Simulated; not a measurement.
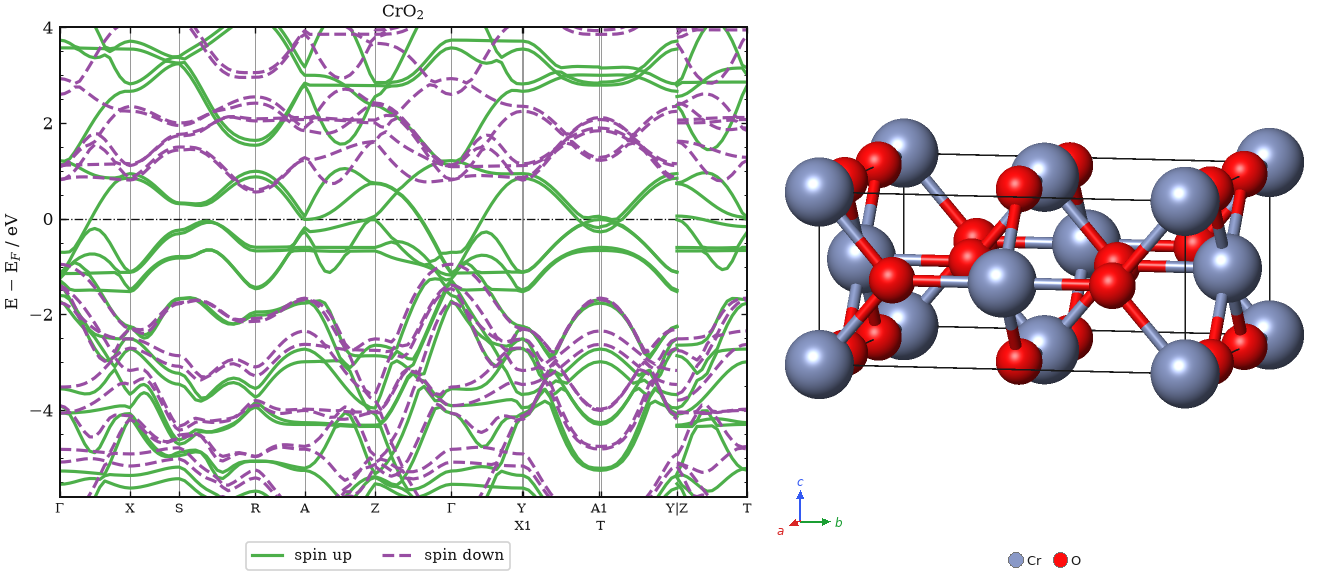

Band structure, beside the structure. Energies are counted from the Fermi level.

System: CrO₂, space group Cmmm (No. 65), 6 atoms in the primitive cell.

```cif
data_structure
_symmetry_space_group_name_H-M 'P 1'
_symmetry_Int_Tables_number 1
_cell_length_a 4.4212
_cell_length_b 4.4212
_cell_length_c 2.9170
_cell_angle_alpha 90.000
_cell_angle_beta 90.000
_cell_angle_gamma 91.146
_cell_volume 57.01
loop_
_atom_site_label
_atom_site_type_symbol
_atom_site_fract_x
_atom_site_fract_y
_atom_site_fract_z
_atom_site_occupancy
Cr1 Cr 0.50000 0.50000 0.50000 1
Cr2 Cr 0.00000 0.00000 0.00000 1
O1 O 0.80100 0.19900 0.50000 1
O2 O 0.69900 0.69900 0.00000 1
O3 O 0.19900 0.80100 0.50000 1
O4 O 0.30100 0.30100 0.00000 1
```

Computed with an electronic-structure code: PBEsol, built-in PAW, collinear spin, ferromagnetic start, no spin-orbit coupling, 5×5×8 k mesh, 420 eV cutoff, Fermi-Dirac smearing of 0.05 eV.

Q: What kind of electronic state is this?

A: A half-metal: spin-up bands cross the Fermi level, while the spin-down bands leave a gap of 1.51 eV along the path around it. The cell's moment is 4.0 μB, a whole number as a half-metal requires.

Q: Which levels at S lie nearest to the Fermi level?

A: At S the nearest levels lie 0.24 eV below and 0.31 eV above the Fermi level.

The run ends ferromagnetic, with 4.00 μB a cell. Semilocal functionals often make such compounds metallic where correlation or magnetic order opens a gap, which also shifts bond lengths. The magnetic state is the one that this start led to; another may lie lower. The PAW data sets were made with another functional. The cell is under a strain of −2 % (shear). The cell is at −6 GPa in this functional. Bands are joined in order of energy, so crossings between the computed points show as kinks or gaps. In reduced coordinates of the cell that was run, X is (0.49, 0.49, 0), S is (0, 0.5, 0), R is (0, 0.5, 0.5), A is (0.49, 0.49, 0.5), Z is (0, 0, 0.5), Y is (−0.5, 0.5, 0), X1 is (−0.49, 0.51, 0), A1 is (−0.49, 0.51, 0.5) and T is (−0.5, 0.5, 0.5).

Timing: a run of the PBEsol band structure behind this (6 atoms in its input) took 38 s of wall time on one thread of Intel Xeon at 2.3 GHz, with a peak memory of 0.61 GiB. The command was `dft run input.yaml --threads 1 --pin off --max-ram 3584MiB --backend cpu --events-out ev --progress --plain --runs-dir out`. The host was shared, and the program was a development build.
